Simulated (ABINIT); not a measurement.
Geometry relaxation, with input and output: Ta2N (part 3 of 3)

Continued. System: Ta2N (P-3m1, 3 atoms in the cell). Method: Kohn-Sham DFT of a periodic cell, PBE, JTH PAW PBE v2.0, no spin polarisation (ABINIT 10.8.3); cutoff 707.5 eV, 8×8×5 k-mesh, fermi-dirac of 0.05 eV. The structure derives from a Materials Project entry.

Geometry of the input (Å; fractional positions):
```
3.1129  0.0000  0.0000
-1.5564  2.6958  0.0000
0.0000  0.0000  4.8698
Ta 0.3333  0.6667  0.2547
Ta 0.6667  0.3333  0.7453
N  0.0000  0.0000  0.0000
```

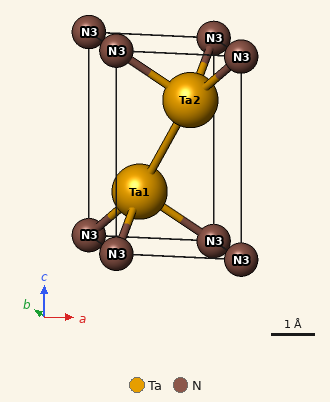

Fig. 1: The geometry at step 3 of the log (ball-and-stick view of the cell of the calculation, seen slightly off an axis; atoms are numbered from 1 in the order of the input).

### Output, continued
```
--- !ResultsGS
iteration_state: {dtset: 1, itime: 5, icycle: 1, }
comment   : Summary of ground state results
lattice_vectors:
- [  5.8373967,   0.0000000,   0.0000000, ]
- [ -2.9186983,   5.0553338,   0.0000000, ]
- [  0.0000000,   0.0000000,   9.1436529, ]
lattice_lengths: [   5.83740,    5.83740,    9.14365, ]
lattice_angles: [ 90.000,  90.000, 120.000, ] # degrees, (23, 13, 12)
lattice_volume:   2.6982910E+02
convergence: {deltae:  3.638E-12, res2:  5.194E-10, residm:  3.457E-07, diffor: null, }
etotal    :  -1.28061308E+02
entropy   :   0.00000000E+00
fermie    :   1.44248081E-01
cartesian_stress_tensor: # hartree/bohr^3
- [ -1.69485802E-04,   0.00000000E+00,   0.00000000E+00, ]
- [  0.00000000E+00,  -1.69485800E-04,   0.00000000E+00, ]
- [  0.00000000E+00,   0.00000000E+00,  -1.72587186E-04, ]
pressure_GPa:   5.0169E+00
xred      :
- [  3.3333E-01,   6.6667E-01,   2.5486E-01, Ta]
- [  6.6667E-01,   3.3333E-01,   7.4514E-01, Ta]
- [  4.5579E-29,   1.1702E-28,  -2.1073E-20,  N]
cartesian_forces: # hartree/bohr
- [ -1.53758337E-28,  -3.37335185E-28,  -8.09898216E-05, ]
- [  1.23006669E-28,   2.48562768E-28,   8.09898216E-05, ]
- [  3.07516674E-29,   8.87724172E-29,  -0.00000000E+00, ]
force_length_stats: {min:   9.39478956E-29, max:   8.09898216E-05, mean:   5.39932144E-05, }
...

 Integrated electronic density in atomic spheres:
 ------------------------------------------------
 Atom  Sphere_radius  Integrated_density
    1        2.41973         10.65612273
    2        2.41973         10.65612273
    3        1.20497          2.61386636

---OUTPUT-----------------------------------------------------------------------

 Cartesian coordinates (xcart) [bohr]
  6.32135146118801E-16  3.37022255485223E+00  2.33037976561804E+00
  2.91869834894945E+00  1.68511127742612E+00  6.81327312781854E+00
 -7.54844406493656E-29  5.91580636009381E-28 -1.92680698308368E-19
 Reduced coordinates (xred)
  3.33333333333333E-01  6.66666666666667E-01  2.54863104798173E-01
  6.66666666666667E-01  3.33333333333333E-01  7.45136895201827E-01
  4.55793588430408E-29  1.17021082214617E-28 -2.10726173176014E-20
 Cartesian forces (fcart) [Ha/bohr]; max,rms= 8.09898E-05 3.81790E-05 (free atoms)
 -1.53758336835526E-28 -3.37335185220770E-28 -8.09898216442439E-05
  1.23006669468421E-28  2.48562768057410E-28  8.09898216442439E-05
  3.07516673671053E-29  8.87724171633607E-29 -0.00000000000000E+00
 Gradient of E wrt nuclear positions in reduced coordinates (gred)
  8.97548407718129E-28  1.25656777080538E-27  7.40542817016303E-04
 -7.18038726174503E-28 -8.97548407718129E-28 -7.40542817016303E-04
 -1.79509681543626E-28 -3.59019363087252E-28 -0.00000000000000E+00
 Scale of Primitive Cell (acell) [bohr]
  5.83739669789890E+00  5.83739669783872E+00  9.14365289343658E+00
 Real space primitive translations (rprimd) [bohr]
  5.83739669789890E+00  0.00000000000000E+00  0.00000000000000E+00
 -2.91869834894945E+00  5.05533383227835E+00  0.00000000000000E+00
  0.00000000000000E+00  0.00000000000000E+00  9.14365289343658E+00
 Unitary Cell Volume (ucvol) [Bohr^3]=  2.69829096481771E+02
 Angles (23,13,12)= [degrees]
  9.00000000000000E+01  9.00000000000000E+01  1.20000000000341E+02
 Lengths [Bohr]
  5.83739669789890E+00  5.83739669783872E+00  9.14365289343658E+00
 Stress tensor in cartesian coordinates (strten) [Ha/bohr^3]
 -1.69485802218872E-04  0.00000000000000E+00  0.00000000000000E+00
  0.00000000000000E+00 -1.69485800386629E-04  0.00000000000000E+00
  0.00000000000000E+00  0.00000000000000E+00 -1.72587186094586E-04
 Total energy (etotal) [Ha]= -1.28061308241509E+02

 Difference of energy with previous step (new-old):
           Absolute (Ha)= 5.42215E-06
           Relative     = 4.23402E-08

--- Iteration: ( 6/60) Internal Cycle: (1/1)
--------------------------------------------------------------------------------

---SELF-CONSISTENT-FIELD CONVERGENCE--------------------------------------------

--- !BeginCycle
iteration_state: {dtset: 1, itime: 6, icycle: 1, }
solver: {iscf: 17, nstep: 100, nline: 4, wfoptalg: 10, }
tolerances: {tolvrs: 1.00E-09, }
...

     iter   Etot(hartree)      deltaE(h)  residm     nres2
 ETOT  1  -128.06131033440    -1.281E+02 3.173E-06 2.266E-05
 ETOT  2  -128.06131035221    -1.780E-08 2.836E-07 3.545E-06
 ETOT  3  -128.06131034511     7.100E-09 1.580E-06 5.723E-07
 ETOT  4  -128.06131034486     2.449E-10 1.178E-07 4.836E-08
 ETOT  5  -128.06131034485     1.418E-11 4.805E-07 2.709E-09
 ETOT  6  -128.06131034485    -7.390E-12 5.414E-08 3.817E-10

 At SCF step    6       nres2   =  3.82E-10 < tolvrs=  1.00E-09 =>converged.

 Cartesian components of stress tensor (hartree/bohr^3)
  sigma(1 1)= -1.69320903E-04  sigma(3 2)=  0.00000000E+00
  sigma(2 2)= -1.69320901E-04  sigma(3 1)=  0.00000000E+00
  sigma(3 3)= -1.71647410E-04  sigma(2 1)=  0.00000000E+00

--- !ResultsGS
iteration_state: {dtset: 1, itime: 6, icycle: 1, }
comment   : Summary of ground state results
lattice_vectors:
- [  5.8373055,   0.0000000,   0.0000000, ]
- [ -2.9186528,   5.0552549,   0.0000000, ]
- [  0.0000000,   0.0000000,   9.1443464, ]
lattice_lengths: [   5.83731,    5.83731,    9.14435, ]
lattice_angles: [ 90.000,  90.000, 120.000, ] # degrees, (23, 13, 12)
lattice_volume:   2.6984113E+02
convergence: {deltae: -7.390E-12, res2:  3.817E-10, residm:  5.414E-08, diffor: null, }
etotal    :  -1.28061310E+02
entropy   :   0.00000000E+00
fermie    :   1.44238496E-01
cartesian_stress_tensor: # hartree/bohr^3
- [ -1.69320903E-04,   0.00000000E+00,   0.00000000E+00, ]
- [  0.00000000E+00,  -1.69320901E-04,   0.00000000E+00, ]
- [  0.00000000E+00,   0.00000000E+00,  -1.71647410E-04, ]
pressure_GPa:   5.0044E+00
xred      :
- [  3.3333E-01,   6.6667E-01,   2.5486E-01, Ta]
- [  6.6667E-01,   3.3333E-01,   7.4514E-01, Ta]
- [  5.8215E-29,   1.3107E-28,  -2.1072E-20,  N]
cartesian_forces: # hartree/bohr
- [  0.00000000E+00,   0.00000000E+00,  -5.74155700E-05, ]
- [  1.84512885E-28,   1.06528564E-28,   5.74155700E-05, ]
- [ -1.84512885E-28,  -1.06528564E-28,  -0.00000000E+00, ]
force_length_stats: {min:   2.13057128E-28, max:   5.74155700E-05, mean:   3.82770467E-05, }
...

 Integrated electronic density in atomic spheres:
 ------------------------------------------------
 Atom  Sphere_radius  Integrated_density
    1        2.41973         10.65614882
    2        2.41973         10.65614882
    3        1.20497          2.61393120

---OUTPUT-----------------------------------------------------------------------

 Cartesian coordinates (xcart) [bohr]
  2.62062491268909E-16  3.37016992694098E+00  2.33049461472416E+00
  2.91865277184136E+00  1.68508496347049E+00  6.81385180711052E+00
 -4.27427416919551E-29  6.62617271097101E-28 -1.92689750221537E-19
 Reduced coordinates (xred)
  3.33333333333333E-01  6.66666666666667E-01  2.54856334965553E-01
  6.66666666666667E-01  3.33333333333333E-01  7.45143665034447E-01
  5.82151329252710E-29  1.31074947843662E-28 -2.10720090132890E-20
 Cartesian forces (fcart) [Ha/bohr]; max,rms= 5.74156E-05 2.70660E-05 (free atoms)
  0.00000000000000E+00  0.00000000000000E+00 -5.74155700443142E-05
  1.84512885474596E-28  1.06528564099177E-28  5.74155700443142E-05
 -1.84512885474596E-28 -1.06528564099177E-28 -0.00000000000000E+00
 Gradient of E wrt nuclear positions in reduced coordinates (gred)
 -0.00000000000000E+00 -0.00000000000000E+00  5.25027862492322E-04
 -1.07705808926175E-27 -1.09266792547305E-45 -5.25027862492322E-04
  1.07705808926175E-27  1.09266792547305E-45  0.00000000000000E+00
 Scale of Primitive Cell (acell) [bohr]
  5.83730554368271E+00  5.83730554362253E+00  9.14434642183467E+00
 Real space primitive translations (rprimd) [bohr]
  5.83730554368271E+00  0.00000000000000E+00  0.00000000000000E+00
 -2.91865277184136E+00  5.05525489041147E+00  0.00000000000000E+00
  0.00000000000000E+00  0.00000000000000E+00  9.14434642183467E+00
 Unitary Cell Volume (ucvol) [Bohr^3]=  2.69841134859119E+02
 Angles (23,13,12)= [degrees]
  9.00000000000000E+01  9.00000000000000E+01  1.20000000000341E+02
 Lengths [Bohr]
  5.83730554368271E+00  5.83730554362253E+00  9.14434642183467E+00
 Stress tensor in cartesian coordinates (strten) [Ha/bohr^3]
 -1.69320902960457E-04  0.00000000000000E+00  0.00000000000000E+00
  0.00000000000000E+00 -1.69320901128395E-04  0.00000000000000E+00
  0.00000000000000E+00  0.00000000000000E+00 -1.71647410460996E-04
 Total energy (etotal) [Ha]= -1.28061310344855E+02

 Difference of energy with previous step (new-old):
           Absolute (Ha)=-2.10335E-06
           Relative     =-1.64245E-08

 At Broyd/MD step   6, gradients are converged :
  max grad (force/stress) = 1.7009E-04 < tolmxf= 2.0000E-04 ha/bohr (free atoms)

================================================================================

 ----iterations are completed or convergence reached----

 Mean square residual over all n,k,spin=   19.519E-11; max=  54.144E-09
 reduced coordinates (array xred) for    3 atoms
       0.333333333333      0.666666666667      0.254856334966
       0.666666666667      0.333333333333      0.745143665034
       0.000000000000      0.000000000000     -0.000000000000
 rms dE/dt=  2.4750E-04; max dE/dt=  5.2503E-04; dE/dt below (all hartree)
    1      -0.000000000000      0.000000000000      0.000525027862
    2      -0.000000000000      0.000000000000     -0.000525027862
    3       0.000000000000      0.000000000000      0.000000000000

 cartesian coordinates (angstrom) at end:
    1      0.00000000000000     1.78341712099790     1.23324463940754
    2      1.54448453234952     0.89170856049895     3.60573509234694
    3     -0.00000000000000     0.00000000000000    -0.00000000000000

 cartesian forces (hartree/bohr) at end:
    1      0.00000000000000     0.00000000000000    -0.00005741557004
    2      0.00000000000000     0.00000000000000     0.00005741557004
    3     -0.00000000000000    -0.00000000000000    -0.00000000000000
 frms,max,avg= 2.7065959E-05 5.7415570E-05   0.000E+00  0.000E+00  0.000E+00 h/b

 cartesian forces (eV/Angstrom) at end:
    1      0.00000000000000     0.00000000000000    -0.00295242731901
    2      0.00000000000000     0.00000000000000     0.00295242731901
    3     -0.00000000000000    -0.00000000000000    -0.00000000000000
 frms,max,avg= 1.3917876E-03 2.9524273E-03   0.000E+00  0.000E+00  0.000E+00 e/A
 length scales=  5.837305543683  5.837305543623  9.144346421835 bohr
              =  3.088969064699  3.088969064667  4.838979731754 angstroms
 Fermi (or HOMO) energy (hartree) =   0.14424   Average Vxc (hartree)=  -0.47467
 Eigenvalues (hartree) for nkpt=  40  k points:
 kpt#   1, nband= 20, wtk=  0.00313, kpt=  0.0000  0.0000  0.0000 (reduced coord)
  -2.37741   -2.37433   -1.16670   -1.13820   -1.13820   -1.13331   -1.13331   -1.12889
  -0.49966   -0.16853   -0.08066   -0.08066   -0.03786    0.11979    0.13622    0.13622
   0.15487    0.15592    0.15592    0.18848
      occupation numbers for kpt#   1
   2.00000    2.00000    2.00000    2.00000    2.00000    2.00000    2.00000    2.00000
   2.00000    2.00000    2.00000    2.00000    2.00000    2.00000    1.97484    1.97484
   0.00611    0.00345    0.00345    0.00000
 prteigrs : prtvol=0 or 1, do not print more k-points.

--- !EnergyTerms
iteration_state     : {dtset: 1, itime: 6, icycle: 1, }
comment             : Components of total free energy in Hartree
kinetic             :  1.79163209631721E+01
hartree             :  1.71867242531218E+01
xc                  : -1.90777306426930E+01
Ewald energy        : -1.09272211245172E+02
psp_core            :  1.80263781401950E+01
local_psp           : -2.16066378382838E+01
PAW spherical_terms : -3.12338388708675E+01
internal            : -1.28060995240527E+02
'-kT*entropy'       : -3.18813083816336E-04
total_energy        : -1.28061314053611E+02
total_energy_eV     : -3.48472587988069E+03
...

--- !EnergyTermsDC
iteration_state     : {dtset: 1, itime: 6, icycle: 1, }
comment             : '"Double-counting" decomposition of free energy'
band_energy         : -2.45066291657655E+01
Ewald energy        : -1.09272211245172E+02
psp_core            :  1.80263781401950E+01
xc_dc               : -2.49795610074853E+01
PAW spherical_terms :  1.26710317464569E+01
internal            : -1.28060991531771E+02
'-kT*entropy'       : -3.18813083816336E-04
total_energy_dc     : -1.28061310344855E+02
total_energy_dc_eV  : -3.48472577896029E+03
...

--- !EnergyTermsWithPAWCore
iteration_state     : {dtset: 1, itime: 6, icycle: 1, }
comment             : 'Components of total free energy, including PAW core contributions'
Total energy        : -3.12646833311097E+04
Total energy DC     : -3.12646833274009E+04
Total energy (eV)   : -8.50755373981109E+05
Total energy DC (eV): -8.50755373880188E+05
...

 rms coord change=  6.8512E-05   atom, delta coord (reduced):
     1        0.000000000000      0.000000000000      0.000145334966
     2        0.000000000000      0.000000000000     -0.000145334966
     3        0.000000000000      0.000000000000     -0.000000000000

 Cartesian components of stress tensor (hartree/bohr^3)
  sigma(1 1)= -1.69320903E-04  sigma(3 2)=  0.00000000E+00
  sigma(2 2)= -1.69320901E-04  sigma(3 1)=  0.00000000E+00
  sigma(3 3)= -1.71647410E-04  sigma(2 1)=  0.00000000E+00

-Cartesian components of stress tensor (GPa)         [Pressure=  5.0044E+00 GPa]
- sigma(1 1)= -4.98159295E+00  sigma(3 2)=  0.00000000E+00
- sigma(2 2)= -4.98159290E+00  sigma(3 1)=  0.00000000E+00
- sigma(3 3)= -5.05004117E+00  sigma(2 1)=  0.00000000E+00

== END DATASET(S) ==============================================================
================================================================================

 -outvars: echo values of variables after computation  --------
            acell      5.8373055437E+00  5.8373055436E+00  9.1443464218E+00 Bohr
           etotal     -1.2806131034E+02
            fcart      0.0000000000E+00  0.0000000000E+00 -5.7415570044E-05
                       1.8451288547E-28  1.0652856410E-28  5.7415570044E-05
                      -1.8451288547E-28 -1.0652856410E-28 -0.0000000000E+00
            rprim      1.0000000000E+00  0.0000000000E+00  0.0000000000E+00
                      -5.0000000001E-01  8.6602540378E-01  0.0000000000E+00
                       0.0000000000E+00  0.0000000000E+00  1.0000000000E+00
           strten     -1.6932090296E-04 -1.6932090113E-04 -1.7164741046E-04
                       0.0000000000E+00  0.0000000000E+00  0.0000000000E+00
           xangst      1.3867749812E-16  1.7834171210E+00  1.2332446394E+00
                       1.5444845323E+00  8.9170856050E-01  3.6057350923E+00
                      -2.2618484820E-29  3.5064195918E-28 -1.0196702452E-19
             xred      3.3333333333E-01  6.6666666667E-01  2.5485633497E-01
                       6.6666666667E-01  3.3333333333E-01  7.4514366503E-01
                       5.8215132925E-29  1.3107494784E-28 -2.1072009013E-20
 Calculation completed.
```

### Trajectory as extended XYZ (Å, eV, eV/Å), 6 frames, from step=0 to step=5
```
3
Lattice="3.1129 0.0000 0.0000 -1.5564 2.6958 0.0000 0.0000 0.0000 4.8698" Properties=species:S:1:pos:R:3:forces:R:3 step=0 energy=-3484.73561
Ta    0.0000    1.7972    1.2404    0.0000   0.0000  -0.1168
Ta    1.5564    0.8986    3.6294    0.0000   0.0000   0.1168
N     0.0000    0.0000    0.0000    0.0000   0.0000   0.0000
3
Lattice="3.0926 0.0000 0.0000 -1.5463 2.6783 0.0000 0.0000 0.0000 4.8394" Properties=species:S:1:pos:R:3:forces:R:3 step=1 energy=-3484.72858
Ta    0.0000    1.7855    1.2315    0.0000   0.0000   0.0251
Ta    1.5463    0.8928    3.6080    0.0000   0.0000  -0.0251
N     0.0000    0.0000    0.0000    0.0000   0.0000   0.0000
3
Lattice="3.0902 0.0000 0.0000 -1.5451 2.6762 0.0000 0.0000 0.0000 4.8364" Properties=species:S:1:pos:R:3:forces:R:3 step=2 energy=-3484.72602
Ta    0.0000    1.7841    1.2310    0.0000   0.0000   0.0320
Ta    1.5451    0.8921    3.6054    0.0000   0.0000  -0.0320
N     0.0000    0.0000    0.0000    0.0000   0.0000   0.0000
3
Lattice="3.0899 0.0000 0.0000 -1.5449 2.6759 0.0000 0.0000 0.0000 4.8366" Properties=species:S:1:pos:R:3:forces:R:3 step=3 energy=-3484.72587
Ta    0.0000    1.7839    1.2314    0.0000   0.0000   0.0247
Ta    1.5449    0.8920    3.6053    0.0000   0.0000  -0.0247
N     0.0000    0.0000    0.0000    0.0000   0.0000   0.0000
3
Lattice="3.0890 0.0000 0.0000 -1.5445 2.6752 0.0000 0.0000 0.0000 4.8386" Properties=species:S:1:pos:R:3:forces:R:3 step=4 energy=-3484.72572
Ta    0.0000    1.7834    1.2332    0.0000   0.0000  -0.0042
Ta    1.5445    0.8917    3.6054    0.0000   0.0000   0.0042
N     0.0000    0.0000    0.0000    0.0000   0.0000   0.0000
3
Lattice="3.0890 0.0000 0.0000 -1.5445 2.6751 0.0000 0.0000 0.0000 4.8390" Properties=species:S:1:pos:R:3:forces:R:3 step=5 energy=-3484.72578
Ta    0.0000    1.7834    1.2332    0.0000   0.0000  -0.0030
Ta    1.5445    0.8917    3.6057    0.0000   0.0000   0.0030
N     0.0000    0.0000    0.0000    0.0000   0.0000   0.0000
```

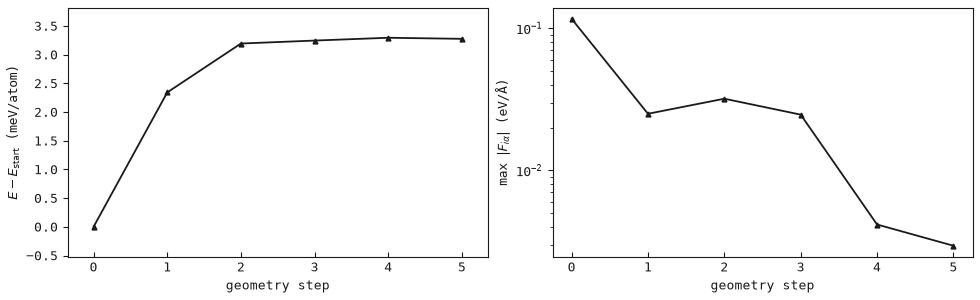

Fig. 2: Progress of the relaxation, step by step (steps are counted from 0).

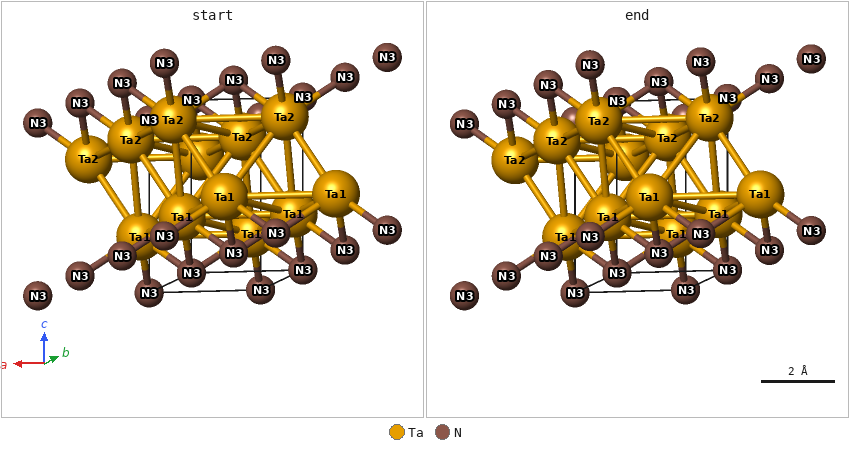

Fig. 3: Before (left) and after (right) the relaxation, at one scale (ball-and-stick view of the cell of the calculation, repeated 2 × 3 × 1, seen at an oblique angle). The atoms keep their places relative to the cell (all moves are under 0.005 Å). The volume changes by −2.2 %, with a = b 3.113 → 3.089 Å (−0.8 %), c 4.870 → 4.839 Å (−0.6 %). Distances before and after: Ta1–Ta1 3.113 → 3.089 Å, Ta1–Ta2 2.990 → 2.968 Å, Ta1–N3 2.184 → 2.168 Å. The space group stays P-3m1 (No. 164). After 5 geometry steps the energy has risen by 3.3 meV per atom. Largest force component: 0.12 eV/Å at the start, 0.003 eV/Å at the end. (Atoms are counted from 1 in the order of the input.)

### Summary

- outcome: converged
- space group (tolerance 0.01 Å): P-3m1 (164)
- electrons treated: 31
- free energy: −3484.7258 eV
- Fermi energy: 3.925 eV
- gap on the k-point mesh: none (metallic)
- pressure: 5.00 GPa
- final volume: 39.99 Å³
- largest force (length of the vector) at the end: 0.003 eV/Å
- final cell: a = 3.089 Å, b = 3.089 Å, c = 4.839 Å, α = 90.00°, β = 90.00°, γ = 120.00°

### Remarks

Spin–orbit coupling is left out, which matters for Ta. The cell holds an odd number of electrons but the run has no spin polarisation. The cell is under a pressure of 5.0 GPa at this level, so it is not at its volume of zero pressure.

Hardware: one thread of Arm Neoverse V2. The host was shared with other jobs.
